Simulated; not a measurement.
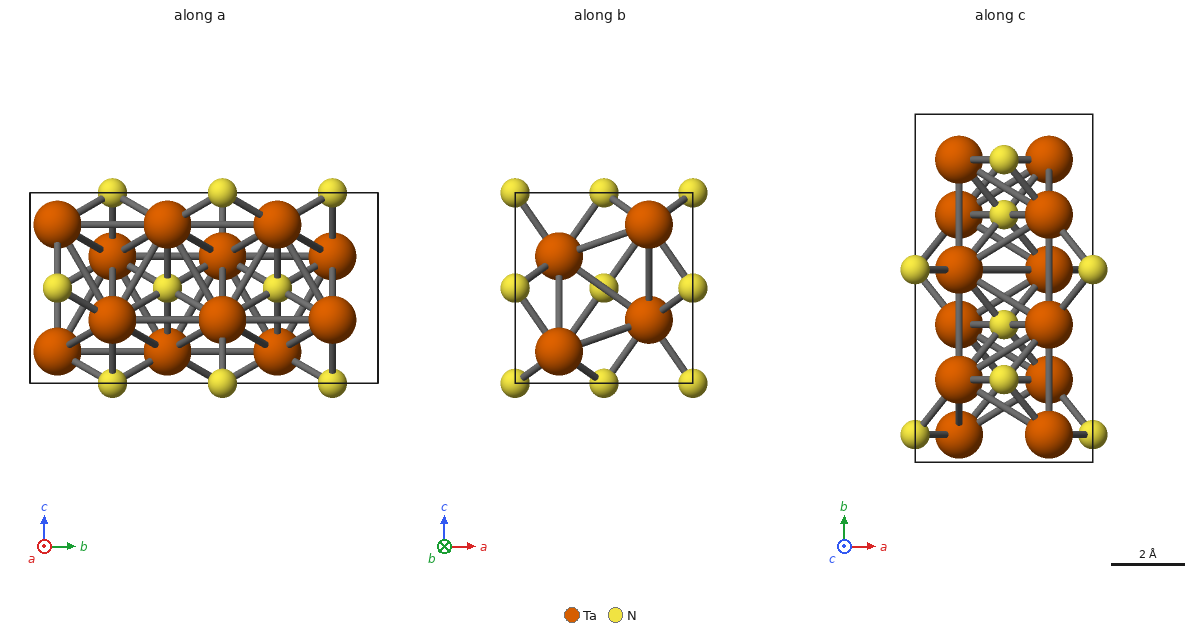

View along the a axis, along the b axis and along the c axis, drawn as a ball-and-stick model. The parallelepiped is the conventional unit cell.

Cell: a = 4.91 Å, b = 9.62 Å, c = 5.26 Å, α = 90.00°, β = 90.00°, γ = 90.00°.

### What ratio of elements does the structure have?

Ta$_{2}$N. The cell holds 12 Ta, 6 N, counting shared atoms by their share.

### Name the space group.

P2 (No. 3).

### Give the coordination environment of N.

Six Ta in a distorted octahedral arrangement at about 2.1 to 2.5 Å.

### How do the bonded atoms link up through the crystal?

The bonds build a three-dimensional framework.

Its origin is a structure listed in the Materials Project. The crystal was then opened or pressed together across a cut. An electronic-structure calculation with the program was run on it.

At this level of theory the run's own cell isn't at rest (stretched, at -9 GPa and forces up to 1.9 eV/Å), so its distances can differ from those at equilibrium, the more so the softer the solid.

Time and hardware: the PBEsol single point behind this (18 atoms in its input) took 1.7 min of wall time on 2 threads of Intel Xeon Platinum 8375C (Ice Lake), with a peak memory of 2 GiB. The host was shared, so the time is rough. The program was a development build.
